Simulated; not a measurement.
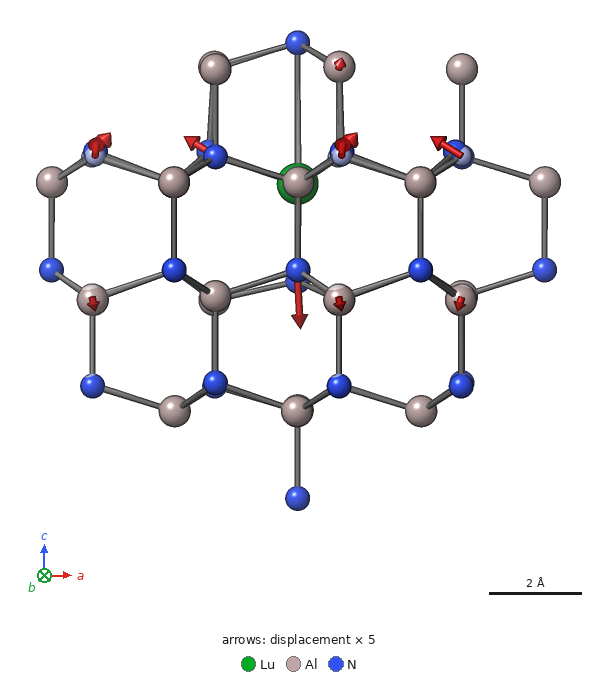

A relaxation of a defect cell of composition LuAl15N16. The starting structure is drawn faded, the final one solid; red arrows show the displacements, magnified 5 times.

A ball-and-stick model of the atoms within 5.8 Å of the atom that moves most (axes of the cell of the calculation (origin shifted)), seen along the b axis.

Atoms near the defect were shaken at random by about 0.03 Å in each direction, so part of the fall in energy undoes that.

Computed with an electronic-structure code, DFT PBEsol, scalar-relativistic, plane waves, PAW. Set-up: plane-wave cutoff 420 eV; k-point mesh 2 × 2 × 2; occupations gaussian; smearing width 0.02 eV; no spin polarisation; atoms relaxed in a fixed cell; force threshold 0.03 eV/Å; at most 40 steps.

**Atoms of which element are displaced furthest, and by how much?**

Nitrogen: up to 0.27 Å, against 0.07 Å for aluminium.

**Describe the change and its energy.**

The energy falls by 2.268 eV per cell of the calculation in 3 accepted moves (4 points after the start). The largest force component goes from 8 to 0.027 eV/Å. 1 step only repeated the SCF at the same geometry. The atom that moves furthest is an N atom (0.27 Å roughly along −c). By element the largest moves are N 0.27 Å, Al 0.07 Å, Lu 0.05 Å. The lattice vectors keep their values. Near-neighbour distances that change, for instance: Lu–N 1.845 → 2.131 Å, Lu–N 1.857 → 2.063 Å, Lu–N 1.940 → 2.063 Å, Al–Lu 3.015 → 3.126 Å. Among the angles between lasting bonds that change: N–Al–N 110.7° → 101.9°, N–Al–N 109.6° → 101.9°, Lu–N–Al 110.4° → 102.7°.

Limits of the set-up: the periodic images lie only 6.2 Å apart, so the values are limited by the cell's size.

A run of the PBEsol relaxation behind this (32 atoms in its input) needed 16 s of wall time on 8 threads of Arm Neoverse V1, with a peak memory of 1.6 GiB. Launch command: `dft run input.yaml --threads 8 --pin off --max-ram 14336MiB --backend cpu --events-out ev --progress --plain --runs-dir out`. The host was shared with other jobs. The program was a development build.
